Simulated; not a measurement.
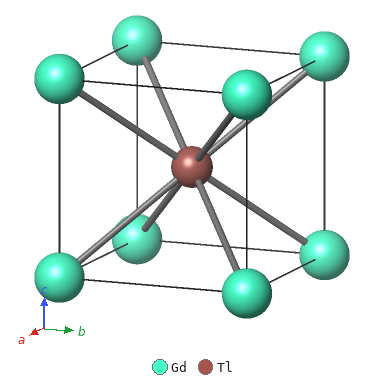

System: GdTl, space group Pm-3m (No. 221). The picture shows the conventional cell.

The given structure:
```
Gd Tl
1.0
     3.81356    0.00000    0.00000
     0.00000    3.81356    0.00000
     0.00000    0.00000    3.81356
Gd Tl
1 1
Direct
  0.00000 0.00000 0.00000
  0.50000 0.50000 0.50000
```

Computed with an electronic-structure code: periodic Kohn-Sham DFT of a crystal at fixed atoms, scaled to the stated factor times the given cell, energy less spherical unpolarised free atoms. Level: LDA, collinear spin, no spin-orbit coupling. The state reached is ferromagnetic.

```
           setting              value
            method  all-electron LAPW
        relativity             scalar
            k mesh           10×10×10
       occupations        Fermi–Dirac
    smearing width            0.05 eV
basis error target     0.5 (meV/atom)
           nucleus           Gaussian
```

V(given) is 27.73 Å³/atom.

Predict the energy less free atoms against V/V(given). The V/V(given) takes the values 0.96, 0.98, 1.00, 1.02, 1.04.

The energy less free atoms rises from −9.1372 eV/atom at V/V(given) 0.96 to −9.0866 eV/atom at 1.04.

```csv
V/V(given),energy less free atoms (eV/atom)
0.96,-9.1372
0.98,-9.1296
1.00,-9.1184
1.02,-9.1039
1.04,-9.0866
```

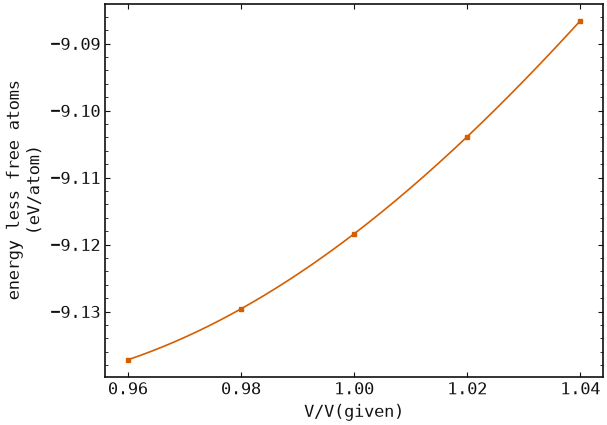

Caveats: no spin-orbit coupling on heavy atoms; open f shell, the state may not be the lowest; the volumes run don't bracket the minimum of the energy, so any equilibrium value is extrapolated.

Cost: 5 timed runs behind this (inputs of 2 atoms) took 76 s to 1.9 min of wall time each (median 83 s), on one thread of Arm Neoverse V1. Launch command: `dft run input.yaml --threads 1 --pin off --max-ram 3072MiB --backend cpu --events-out ev --progress --plain --runs-dir out`. The hosts were shared with other jobs. The program was a development build.
